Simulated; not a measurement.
Read the following structure.

```cif
data_structure
_symmetry_space_group_name_H-M 'P 1'
_symmetry_Int_Tables_number 1
_cell_length_a 2.5305
_cell_length_b 2.5305
_cell_length_c 23.1299
_cell_angle_alpha 90.000
_cell_angle_beta 90.000
_cell_angle_gamma 120.000
_cell_volume 128.27
loop_
_atom_site_label
_atom_site_type_symbol
_atom_site_fract_x
_atom_site_fract_y
_atom_site_fract_z
_atom_site_occupancy
Cu1 Cu 0.33333 0.66667 0.39062 1
Cu2 Cu 0.66667 0.33333 0.48040 1
Cu3 Cu 0.33333 0.66667 0.57277 1
H1 H 0.00000 0.00000 0.60938 1
```

### Give a crystallographic description of this input.

The formula is Cu3H. Cell content: 3 Cu, 1 H, that is 1 formula unit. Each H atom is coordinated by three Cu in a trigonal pyramidal arrangement at 1.69 Å. Cu takes three kinds of site: 1b with nine Cu at 2.53 to 2.54 Å; 1c with twelve Cu in an anticuboctahedral arrangement at 2.53 to 2.59 Å; 1b with nine Cu and three H (2.53 to 2.59 Å to Cu, 1.69 Å to H). The contacts within bonding distance build Cu3H layers parallel to (001).

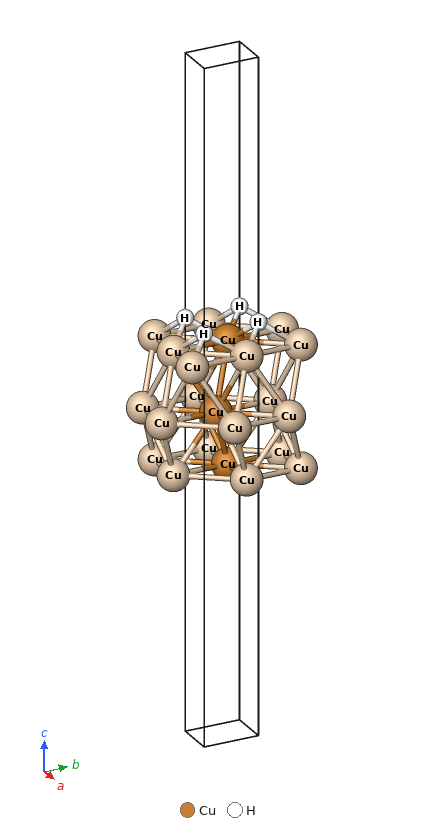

View slightly off an axis, drawn as a ball-and-stick model. Lines trace the edges of the simulation cell. Bonds that leave the box are completed with the atoms at their other ends, in fainter colours.

The cell started as a structure based on an entry of the Materials Project, from which, or from its relaxed cell, a slab was cut and an adsorbate added. The atoms were relaxed in a fixed cell with DFT r2SCAN, scalar-relativistic, plane waves, PAW, but for one held in place.

The r2SCAN relaxation behind this (4 atoms in its input) took 99 s on 2 threads of Intel Xeon at 2.5 GHz (Skylake/Cascade Lake), with a peak memory of 0.72 GiB. Launch command: `dft run input.yaml --threads 2 --pin off --max-ram 5120MiB --backend cpu --events-out ev --progress --plain --runs-dir out`. The host was shared with other jobs. The program was a development build.
